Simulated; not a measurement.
Take the following structure.

```
Fe Co
1.0
     3.53570    0.00000    0.00000
     0.00000    3.53570    0.00000
     0.00000    0.00000    3.53570
Fe Co
1 3
Cartesian
  0.0000 0.0000 0.0000
  1.7679 1.7679 0.0000
  1.7679 0.0000 1.7679
  0.0000 1.7679 1.7679
```

### Characterise the structure given above.

The structure is one of FeCo3. Its lattice is primitive cubic, its space group Pm-3m (No. 221). Prototype: Cu₃Au (L1₂) type. With Z = 1, the cell contains 1 Fe, 3 Co. Fe is coordinated by twelve Co in a cuboctahedral arrangement at 2.50 Å. Co is coordinated by eight Co and four Fe in a cuboctahedral arrangement (2.50 Å to Co, 2.50 Å to Fe). The bonds build a three-dimensional framework.

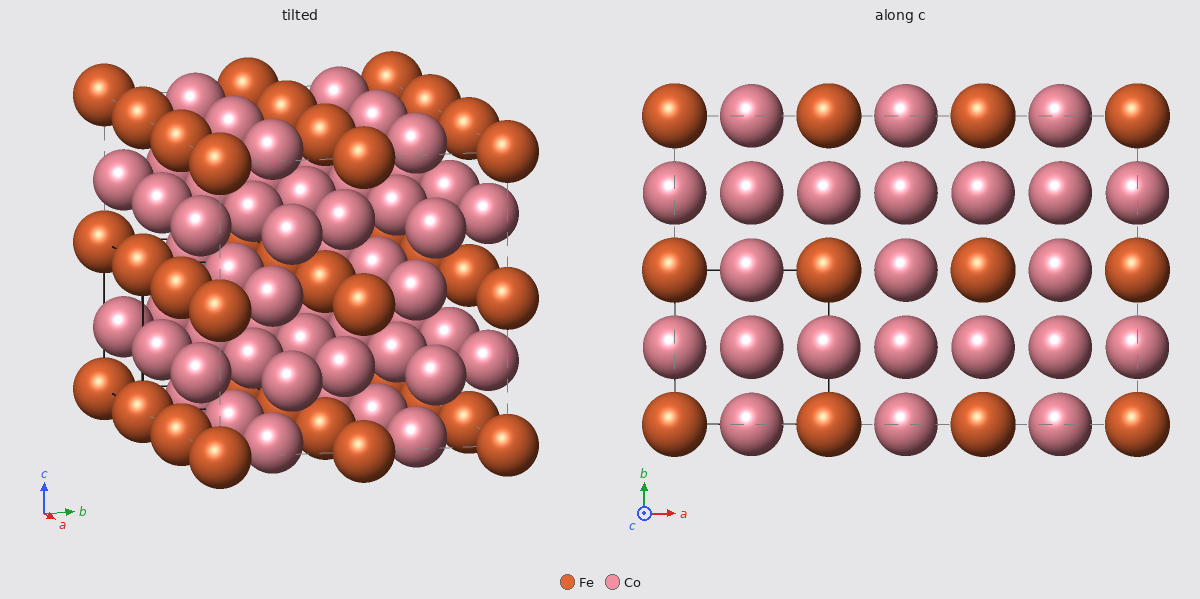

An orthographic spheres-only view of the structure, slightly off an axis and along the c axis. The drawing covers 3×2×2 cells, and the solid lines enclose one conventional unit cell. Colours: iron orange, cobalt pink.

The starting point was a structure listed in the Materials Project. Earlier steps of the study may have refined or changed the cell and positions. It went into a calculation with the program.

A run of the PBE single point behind this (4 atoms in its input) took 4.3 s on one thread of Intel Xeon Platinum 8488C (Sapphire Rapids), with a peak memory of 0.42 GiB. Command: `dft run input.yaml --threads 1 --pin off --max-ram 2560MiB --backend cpu --events-out ev --progress --plain --runs-dir out`. The host was shared with other jobs. The program was a development build.
